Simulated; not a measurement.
Input file:

```
crystal:
  lattice:
    - [-3.1755247916, 3.1755247916, 3.1755247916]
    - [3.1755247916, -3.1755247916, 3.1755247916]
    - [3.1755247916, 3.1755247916, -3.1755247916]
  atoms:
    - { symbol: Hg, position: [0.5, 0.5, 0.5] }
    - { symbol: Hg, position: [0.5, 0.0, 0.0] }
    - { symbol: Hg, position: [0.0, 0.0, 0.5] }
    - { symbol: Hg, position: [0.0, 0.5, 0.0] }
    - { symbol: Pt, position: [0.0, 0.0, 0.0] }
basis:
  ecutwfc: 420
kpoints:
  mp_grid: { grid: [8, 8, 8] }
hamiltonian:
  xc: pbesol
scf:
  occupations: { method: gaussian, width: 0.1 }
output:
  forces: true
  stress: true
  eigenvalues: true
  write_density: true
  write_potential: true
  elf: true
  volumetric_format: npy
```

Launched as:

```sh
dft run input.yaml --threads 1 --pin off --max-ram 2560MiB --backend cpu --events-out ev --progress --plain --runs-dir out
```

Below, planes, directions and counts refer to the conventional cell (a = 6.35 Å, b = 6.35 Å, c = 6.35 Å, α = 90.00°, β = 90.00°, γ = 90.00°).

Space group Im-3m; changed on purpose from its base cell (volume × 1.06); computed pressure about −4 GPa in this cell.

Method: DFT PBEsol, scalar-relativistic, plane waves, PAW.

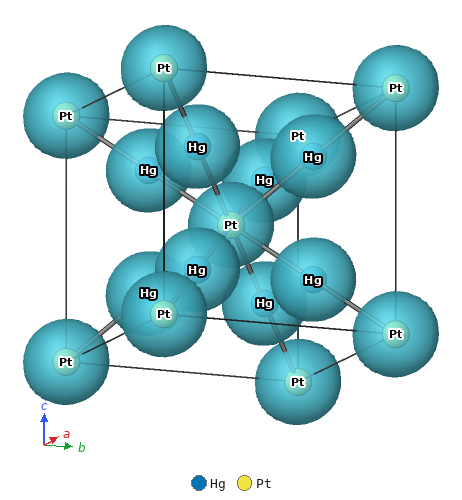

Hg₄Pt. Isosurface of the valence pseudo-density at 0.6 e/Å³ (cyan), seen at an oblique angle. Sticks mark near contacts.

Q: Which contacts does the surface bridge?

A: At this value the density breaks into separate islands; it holds about 80 % of the electrons treated as valence (semicore included). It bridges none of the near contacts. It is pinched off along the sampled Hg–Pt (2.75 Å) contacts. On the grid the lowest density along these lines, outside the cores, is 0.39 e/Å³ (Hg–Pt, 2.75 Å).

Q: Does the calculation make it a metal, or give it a gap?

A: It has no gap at the Fermi level at this level of theory.

Run time: a run of the PBEsol single point behind this (5 atoms in its input) took 15 s of wall time on one thread of Arm Neoverse V2, with a peak memory of 0.44 GiB. The host was shared with other jobs. The program was a development build.
